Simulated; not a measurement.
Field-gradient calculation of Sb

System: Sb (1 atom in the cell).
Method: DFT, PBEsol, PAW with the program's default frozen-core files, scalar-relativistic, no spin polarisation.

The structure derives from an entry of the Crystallography Open Database. Its volume is 0.98 times that of the source entry. It belongs to a series of runs on one base structure; here: volume scaled by 0.98, PAW files.

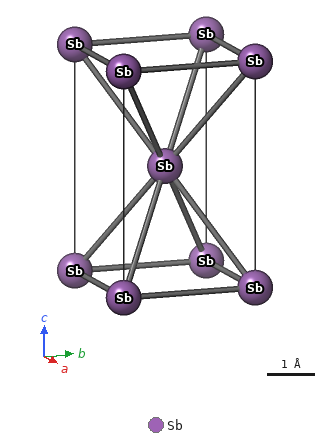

Figure 1. The structure (ball-and-stick view of the cell 2 times as large as that of the calculation, set on its symmetry axes, seen slightly off an axis).

**Summary**

| quantity | value |
| --- | --- |
| outcome | converged |
| space group (tolerance 0.01 Å) | I4/mmm (139) |
| electrons treated | 15 |
| free energy | −6407.6296 eV |
| Fermi energy | 15.104 eV |
| pressure | 17.91 GPa |
| field gradient V_zz (10²¹ V/m²) | Sb 3.96 |
| largest force (length of the vector) | under 0.001 eV/Å |
| hardware | 1 thread of Intel Xeon (Sapphire Rapids), 64 GiB of memory available, shared host |
| wall time | 12 s |
| peak memory | 0.54 GiB |

Warnings of the run: the field gradients leave out spin–orbit coupling; the k-point mesh lowers the symmetry that the run can use. The cell is under a pressure of 17.9 GPa at this level, so it is not at its volume of zero pressure.

**The input**
```yaml
crystal:
  lattice:
    - [-1.4948990245, 1.4948990245, 2.4633552032]
    - [1.4948990245, -1.4948990245, 2.4633552032]
    - [1.4948990245, 1.4948990245, -2.4633552032]
  atoms:
    - { symbol: Sb, position: [0.0, 0.0, 0.0] }
kpoints:
  mp_grid: { grid: [13, 13, 15] }
scf:
  occupations: { method: fermi_dirac, width: 0.03 }
hamiltonian:
  xc: pbesol
  pseudopotentials: { kind: paw }
output:
  forces: true
  stress: true
  eigenvalues: true
  efg: { contact_densities: true }
  write_density: true
  write_potential: true
  elf: true
  volumetric_format: npy
```

Launched with:
```bash
dft run input.yaml --threads 1 --pin off --max-ram 3072MiB --backend cpu --events-out ev --progress --plain --runs-dir out
```

**What the program printed**
```
Warning: crystal.symmetry: narrowed to the stabiliser of the k-point mesh — unitary ops 16 → 4; excluded 12 operations that carry a point of the 13×13×15 mesh (shift [0, 0, 0]) off the mesh (the run samples exactly the mesh kpoints.mp_grid names, as under crystal.symmetry.detect: false, and its converged state has the mesh's symmetry, not the crystal's; ε∞, the Born charges and the force constants of a linear response (`dielectric:` by the response, `phonons.method: dfpt`) are averaged over those of the crystal's operations that the state keeps within a tolerance, where `mesh_tensors`, `unaveraged_element` or `gamma_mean_max_change_ev_ang2` stands beside them; a row that `dielectric.field_direction` solves alone is averaged likewise, with nothing beside; a Γ-centred mesh of equal divisions is mapped onto itself by every operation and keeps the whole group, as does a half-shifted one under kpoints.further_shifts: images)
Sb: output.efg is read without spin–orbit coupling, which moves field gradients at and beside such atoms by some per cent and up to a factor of two; PAW files take it under magnetization.noncollinear and magnetization.spin_orbit
Engine: dft, x86_64-unknown-linux-gnu
Pseudopotentials: kind: paw
Pseudopotential: Sb, paw, valence charge 15, recommended cutoff 420 eV (normal), Sb.paw
Functional definition: PBEsol
  exchange = pbesol_x
  correlation = pbesol_c
Crystal: 1 atoms, lattice volume = 22.020 Å³
Basis set: ecut = 420 eV, 413 PW (Γ), exchange–correlation on 48×48×48 points (8 copies of the dense FFT grid, shifted against one another)
Bands: 12, of which v1, the nominal top of the filled ones, is band 8 counted from 1 (7 counted from 0)
Symmetry: 4 space group operations
k-points: 686 of 2535
Non-local potential: Sb, projectors of the file, l = 0: 2, l = 1: 2, l = 2: 2, l = 3: 2
PAW form: soft (Blöchl's): semilocal exchange-correlation on the pseudo side does not see the compensation charge
PAW frozen core: Sb, regenerated for the run's functional, and the local potential with it (the file was generated under x = pbe(κ = 0.804, μ = 0.2195149727645171), c = pbe(β = 0.06672455060314922))
PAW one-centre angular grid: Sb, 590 points (default); XC on 64 Gauss nodes
Initial density: superposition of atomic densities (neutral atoms: chi_scale 0, normalization atom), corrected by the library's trained network
Initial wavefunctions: pseudopotential atomic-orbital guess
Functional: x = pbesol(κ = 0.804, μ = 0.12345679012345678), c = pbesol(β = 0.046)
SCF iter   1: F=—  HF=-6407.630627 eV  |F-HF|=—  |Δ(HF+E_count)|=         —  Δρ=3.56e-3  dr2=1.35e-3  ethr=1.77e-3  ⟨swp⟩=6.0  Hψ=49785  notcnv=0
preconditioner: auto → Kerker (q_TF=auto, 2.559 Å⁻¹)  [metal: Δε(μ)=0.008 eV  Ē_g=29.454 eV  σ=0.030 eV  W_gap=0.07  n_scr=10 (ndim 8)  ℏωp=30.6 eV  f_vac=0.000  D(μ)=0.67/eV (n_scr^D=0)]
SCF iter   2: F=—  HF=-6407.629749 eV  |F-HF|=—  |Δ(HF+E_count)|=   8.79e-4  Δρ=2.00e-3  dr2=4.93e-4  ethr=9.00e-6  ⟨swp⟩=1.8  Hψ=14608  notcnv=0  defer=1
SCF iter   3: F=—  HF=-6407.629615 eV  |F-HF|=—  |Δ(HF+E_count)|=   1.34e-4  Δρ=2.87e-4  dr2=1.46e-5  ethr=3.28e-6  ⟨swp⟩=2.1  Hψ=12804  notcnv=0  defer=1
SCF iter   4: F=—  HF=-6407.629611 eV  |F-HF|=—  |Δ(HF+E_count)|=   3.42e-6  Δρ=2.21e-4  dr2=8.21e-6  ethr=9.70e-8  ⟨swp⟩=2.0  Hψ=13126  notcnv=0  defer=1
SCF iter   5: F=—  HF=-6407.629606 eV  |F-HF|=—  |Δ(HF+E_count)|=   5.44e-6  Δρ=6.65e-5  dr2=9.88e-7  ethr=5.48e-8  ⟨swp⟩=2.4  Hψ=13324  notcnv=0  defer=1
SCF iter   6: F=-6407.629605 eV  HF=-6407.629605 eV  |F-HF|=3.67e-8  |Δ(HF+E_count)|=   6.15e-7  Δρ=1.30e-5  dr2=3.81e-8  ethr=6.67e-10  ⟨swp⟩=7.5  Hψ=51553  notcnv=0
SCF 1 converged in 6 iterations: F = -6407.629605 eV  dr2 = 3.81e-8
  greatest PAW one-centre occupation: 0.997 electrons in one spin orbital (limit 2), on the Sb atom at site 0 (counted from 0), in its partial waves of l = 2
```

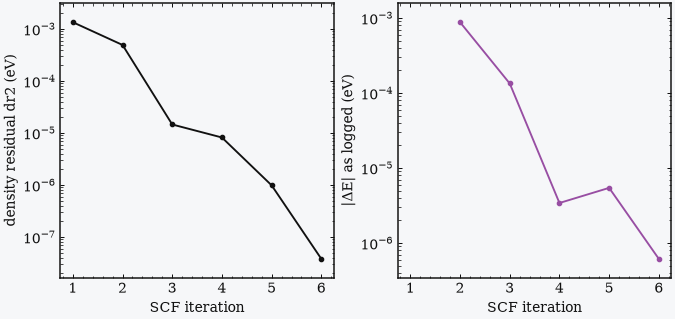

Figure 2. Convergence of the self-consistent field: density residual dr2 and size of the energy change against the SCF iteration. The residual falls at every step.

```
SCF converged after 6 iterations
Free energy (F): -6407.629605 eV
Harris-Foulkes:  -6407.629605 eV  (|F-HF|=3.67e-8)
Internal energy: -6407.627690 eV  (E = F + TS)
E sigma→0 (E₀):  -6407.628647 eV
Entropy (-TS):   -0.001916 eV (-1.916 meV/atom)
Fermi energy:    15.104104 eV
--- Per-component energies (eV) ---
  E_band       = -96.543811
  E_kinetic    = 211.058019
  E_local      = -1273.469627  (includes V_loc(G=0)·N_el)
  E_nonlocal   = 364.312255
  E_hartree    = 597.124752
  E_xc         = -139.552351
  E_vxc        = -99.306504  (∫ρ·V_xc dr)
  E_paw        = -4499.375863  (= ΣΔE_a)
  E_vpaw       = -493.395835  (= ΣTr[D̂ρ^β])
  E_aug_tail   = -0.000002  (compensation charges beyond the density's cutoff)
  E_ewald      = -1668.056729
  E_core_change = 0.331857  (= ΣΔE_core)
  E_smearing   = -0.001916  (= −TS)
  E_closure    = -0.000000  (closes the sum)
  Σ components = -6407.629605   (vs F -6407.629605, Δ=0.00e0)
--- Forces (eV/Å), atoms counted from 1 ---
  atom   1  Sb     0.00000000     0.00000000     0.00000000
  max |Σ_I F_I| component: 1.97e-31 eV/Å
--- Stress (GPa, compression-positive) ---
       18.864348       0.189573      -0.155160
        0.189573      18.864348      -0.155160
       -0.155160      -0.155160      16.015112
  P = ⅓ Tr σ = 17.9146 GPa (179.146 kbar)
--- PAW observables at the nuclei: V_zz in 10²¹ V/m², potentials from the cell's mean, atoms counted from 1 ---
  atom   1  Sb V_zz =    +3.958124   η = 0.2090   by run symmetry: allowed
            electrostatic potential = -8415.749549 V   contact ρ = 1348210.840319 e/Å³
--- Band table (eV; the first three rows and the last of 686) ---
  k-point 0: bands = ["-14.3824", "-14.2756", "-14.2511", "-14.2492", "-14.1590", "0.3657", "21.7592", "21.9983", "22.0012", "25.4388", "26.1294", "27.1457"]
  k-point 1: bands = ["-14.3686", "-14.2707", "-14.2538", "-14.2475", "-14.1641", "0.5221", "21.0549", "21.2036", "21.4378", "24.3656", "26.6012", "27.2631"]
  k-point 2: bands = ["-14.3293", "-14.2668", "-14.2577", "-14.2373", "-14.1781", "0.9918", "19.4014", "19.9887", "20.1875", "22.9741", "26.8472", "27.6129"]
  k-point 685: bands = ["-14.4240", "-14.3166", "-14.1336", "-14.1294", "-14.1289", "5.8999", "8.2819", "16.0207", "17.1889", "21.2557", "22.4722", "36.5207"]
```

**File v_z.tsv**
```
# z_ang	v_es[eV]	v_tot[eV]
# format = dft-planar-average/11
# xc	pbesol
# density_cutoff_ev	1680
# datasets	Sb=:simpson_from_first_knot:soft:shift=-1269804
# lattice	-1.494899025	1.494899025	2.463355203
# lattice	1.494899025	-1.494899025	2.463355203
# lattice	1.494899025	1.494899025	-2.463355203
# sites	1
# site	51	0.000000000	0.000000000	0.000000000
0.000000	5.825811e0	-6.739342e0
0.135257	5.886015e0	-6.640739e0
0.270513	6.067035e0	-6.346411e0
0.405770	6.369720e0	-5.860671e0
0.541027	6.794801e0	-5.192610e0
0.676284	7.341559e0	-4.360120e0
0.811540	8.005457e0	-3.390843e0
0.946797	8.772752e0	-2.324174e0
1.082054	9.611981e0	-1.217129e0
1.217311	1.046395e1	-1.479355e-1
1.352567	1.123453e1	7.821109e-1
1.487824	1.178972e1	1.437006e0
1.623081	1.199404e1	1.675883e0
1.758338	1.178972e1	1.437006e0
1.893594	1.123453e1	7.821109e-1
2.028851	1.046395e1	-1.479355e-1
2.164108	9.611981e0	-1.217129e0
2.299364	8.772752e0	-2.324174e0
2.434621	8.005457e0	-3.390843e0
2.569878	7.341559e0	-4.360120e0
2.705135	6.794801e0	-5.192610e0
2.840391	6.369720e0	-5.860671e0
2.975648	6.067035e0	-6.346411e0
3.110905	5.886015e0	-6.640739e0
```

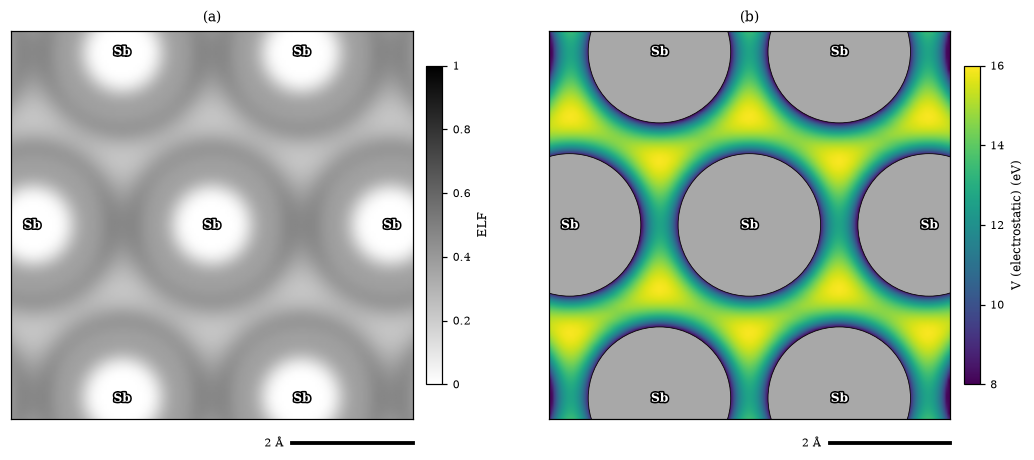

Figure 3. (a) ELF; (b) electrostatic potential (local pseudopotential plus Hartree) felt by an electron on the (011̄) plane of the conventional cell. Grey discs, where drawn, cover atomic cores. Sb–Sb (2.99 Å): the ELF is about 0.45 at the midpoint, as expected for nearly free electrons, as in a simple metal. Sb–Sb (3.25 Å): the ELF is about 0.30 at the midpoint; no shared electron pair. Outside the cores the potential energy rises away from the atoms and is highest about 1.8 Å from the nearest atoms; outside the discs it spans about 8 eV, and its zero is arbitrary. In a PAW calculation such maps are meaningful between the atoms, not at the nuclei.

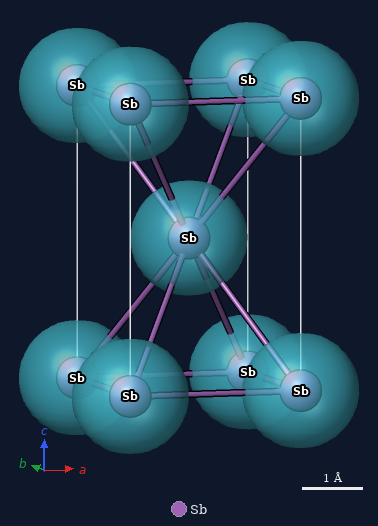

Figure 4. Isosurface of the valence electron density at 0.6 e/Å³ (cyan), seen slightly off an axis. Sticks mark near contacts. The outline is the cell set on symmetry axes. At this value the density breaks into separate islands; it holds about 70 % of the electrons treated as valence (semicore included). It is pinched off along the Sb–Sb (2.99 Å) and Sb–Sb (3.25 Å) contacts. On the grid the lowest density along these lines, outside the cores, is 0.28 e/Å³ (Sb–Sb, 2.99 Å) and 0.19 e/Å³ (Sb–Sb, 3.25 Å).
